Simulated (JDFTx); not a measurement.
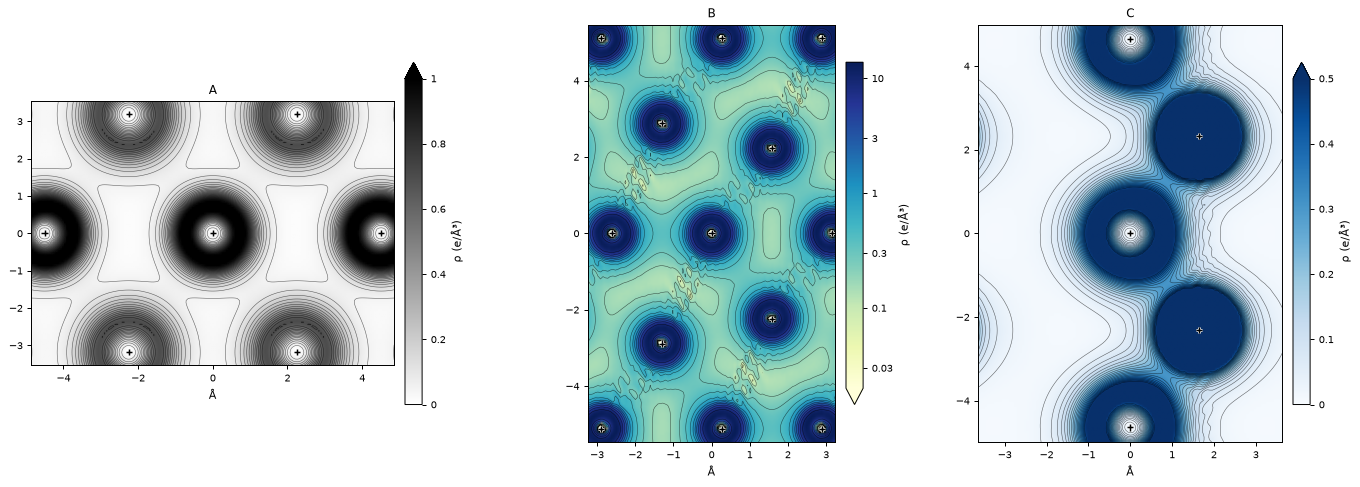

The valence pseudo-density of 3 systems, each on a plane through atoms (crosses mark nuclei in the plane).

The calculation used Kohn-Sham DFT of a periodic cell, PBEsol, PseudoDojo-SR-PBEsol-0.4.1-standard in JDFTx 1.7.0 (patched build).

System 1: AgI, the (110) plane of the conventional cell. Space group F-43m.

System 2: Ge, the (100) plane of the conventional cell. Space group Fmmm; a structure from a database of computed crystals, not necessarily the ambient phase; computed pressure about −3 GPa in this cell.

```
CELL_PARAMETERS angstrom
5.26099 0.00000 0.00000
0.00000 5.77148 0.00000
0.00000 0.00000 10.23133
ATOMIC_POSITIONS crystal
Ge 0.50000 0.22649 0.00000
Ge 0.00000 0.72649 0.00000
Ge 0.00000 0.22649 0.50000
Ge 0.50000 0.72649 0.50000
Ge 0.00000 0.27351 0.00000
Ge 0.50000 0.77351 0.00000
Ge 0.50000 0.27351 0.50000
Ge 0.00000 0.77351 0.50000
Ge 0.00000 0.00000 0.21813
Ge 0.50000 0.50000 0.21813
Ge 0.50000 0.00000 0.71813
Ge 0.00000 0.50000 0.71813
Ge 0.50000 0.00000 0.28187
Ge 0.00000 0.50000 0.28187
Ge 0.00000 0.00000 0.78187
Ge 0.50000 0.50000 0.78187
```

System 3: CsI, the (110) plane of the conventional cell. Space group Pm-3m.

Q: Which map belongs to which system?

A: Panel A is system 3, CsI: the plane holds Cs and I. Cs–I (3.90 Å): ρ at the midpoint is about 0.06 e/Å³. Panel B is system 2, Ge: the plane holds Ge. Ge–Ge (2.61 Å): the density is about 0.37 e/Å³ at the midpoint. Panel C is system 1, AgI: the plane holds I and Ag. Ag–I (2.84 Å): ρ is about 0.32 e/Å³ halfway.

Wall-clock times: PBEsol equation of state (2 runs, 2 atoms), 92 s to 1.7 min each; PBEsol single point (4 atoms), 11 min. They ran on one thread of various Arm Neoverse and Intel Xeon processors. Launch command of the longest: `jdftx -c 1 -i Ge.in -o Ge.out`. The times give a sense of scale, and aren't a controlled comparison. The hosts were shared, so the times are rough.
